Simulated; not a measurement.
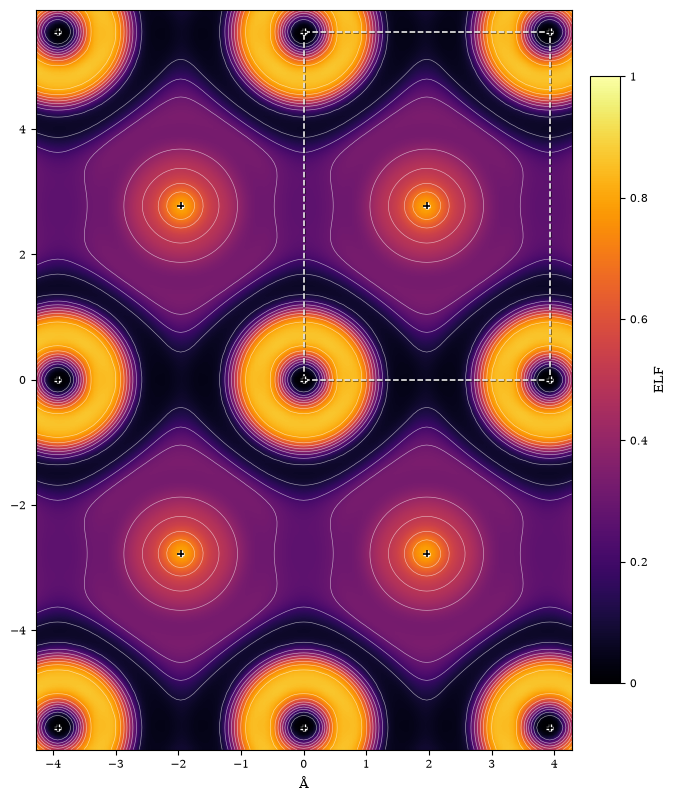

The electron localisation function on a plane through atoms (crosses mark nuclei in the plane).

The calculation used DFT, PBEsol, PAW with the program's default frozen-core files, scalar-relativistic.

Candidates:
A. Ge, a = 3.98 Å, b = 4.00 Å, c = 6.60 Å, α = 90.57°, β = 90.21°, γ = 119.57°. Space group P-1; a structure from a database of computed crystals, not necessarily the ambient phase; changed on purpose from its base cell (equal xy, yz and zx shear strains of +1 %, PAW files).
B. SrHg, a = 3.93 Å, b = 3.93 Å, c = 3.93 Å, α = 90.00°, β = 90.00°, γ = 90.00°. Space group Pm-3m.
C. ZrS2, a = 3.65 Å, b = 3.65 Å, c = 5.89 Å, α = 90.00°, β = 90.00°, γ = 120.00°. Space group P-3m1; not relaxed (largest force 0.3 eV/Å); computed pressure about −2 GPa in this cell.

> Which system is this?

Candidate B: SrHg on the (101) plane of the conventional cell, which holds Sr and Hg. Sr–Hg (3.40 Å): the ELF is about 0.15 at the midpoint; no shared electron pair shows on this line.

Timing: 3 timed runs behind this (inputs of 2 to 4 atoms) took 3.1 to 31 s of wall time each, on one thread of Arm Neoverse V2 or Intel Xeon 6975P-C (Granite Rapids). The hosts were shared, and the program was a development build.
